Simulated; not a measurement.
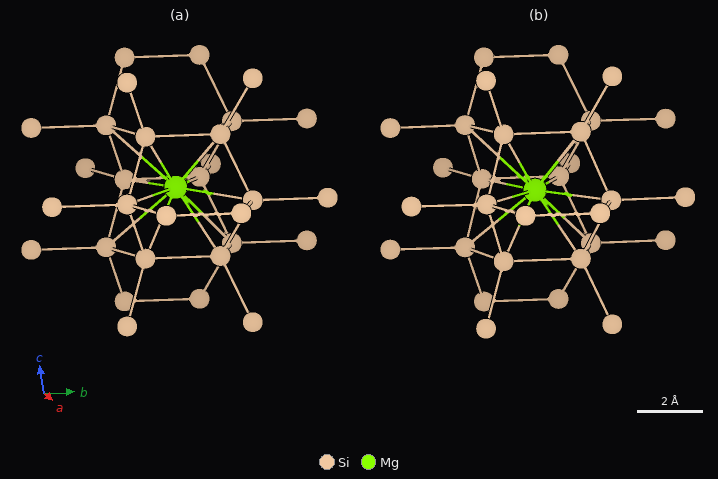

The structure of a defect cell of composition MgSi₃₂ (cell charge +2) before (left) and after (right) a relaxation, at one scale.

A ball-and-stick model of the atoms within 5.0 Å of the atom that moves most (axes of the larger cell on standard axes (2 times the calculation's cell)), seen slightly off an axis.

Case: Mg interstitial, charge +2, atoms relaxed.

The calculation used DFT PBE, scalar-relativistic, plane waves, PAW. Set-up: plane-wave cutoff 420 eV; k-point mesh 2 × 2 × 2; occupations gaussian; smearing width 0.02 eV; mesh shifted by (0.5, 0.5, 0.5); no spin polarisation; atoms relaxed in a fixed cell; force threshold 0.02 eV/Å; at most 60 steps.

Q: Describe what moved and what it gained.

A: After 3 accepted moves (4 points after the start) the energy has fallen by 0.508 eV per cell of the calculation. Largest force component: 1.6 eV/Å at the start, 0.018 eV/Å at the end. 1 step only repeated the SCF at the same geometry. The atom that moves furthest is the Mg atom (0.11 Å roughly along [−2 0 −3]). By element the largest moves are Mg 0.11 Å, Si 0.11 Å. The cell doesn't change. Some distances before and after: Mg–Si 2.418 → 2.624 Å, Mg–Si 3.080 → 2.990 Å, Si–Si 2.381 → 2.460 Å, Mg–Si 2.549 → 2.624 Å. Bond angles that change, for instance: Si–Si–Si 109.1° → 113.6°, Si–Si–Mg 76.6° → 72.8°, Si–Si–Mg 132.6° → 128.9°. Cost: 50 s on 4 threads of Intel(R) Xeon(R) Platinum 8259CL CPU @ 2.50GHz (Skylake/Cascade Lake), on a shared host, peak memory 1.5 GiB.

Limits of the set-up: the cell is charged, on a uniform background, and energies carry no finite-size correction.
